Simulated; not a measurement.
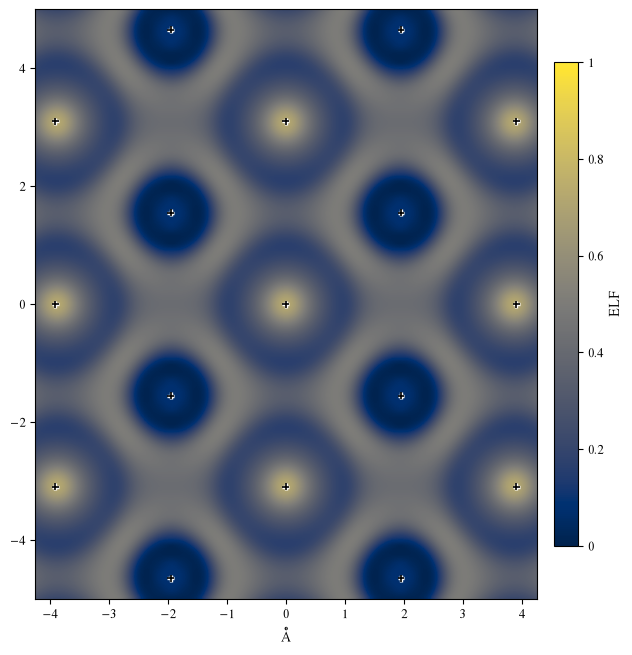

The ELF on a plane through atoms (crosses mark nuclei in the plane).

Level of theory: Kohn-Sham DFT of a periodic cell, r2SCAN, built-in PAW.

Candidates:
A. NiPt, a = 2.67 Å, b = 2.67 Å, c = 12.52 Å, α = 90.00°, β = 90.00°, γ = 120.00°. Space group R-3m; a cell that goes back to a database of computed crystals (as listed there, or changed since), not necessarily the ambient phase; computed pressure about 9 GPa in this cell; spin-polarised.
B. AlNi, a = 3.88 Å, b = 3.91 Å, c = 3.10 Å, α = 90.00°, β = 90.00°, γ = 90.00°. Space group Cmmm; a cell that goes back to a database of computed crystals (as listed there, or changed since), not necessarily the ambient phase; the program warned that a starting moment wasn't kept; spin-polarised, but the moments vanished.

Q: Which candidate gave the map?

A: Candidate B: AlNi on the (100) plane of the conventional cell, which holds Ni and Al. Al–Ni (2.49 Å): the ELF is about 0.40 at the midpoint.

Timing: of two timed runs behind this (r2SCAN single point; inputs of 2 atoms), the shorter needed 11 s of wall time and the longer 12 s, on 2 threads of Intel Xeon 6975P-C (Granite Rapids). The hosts were shared, so the times are rough. The program was a development build.
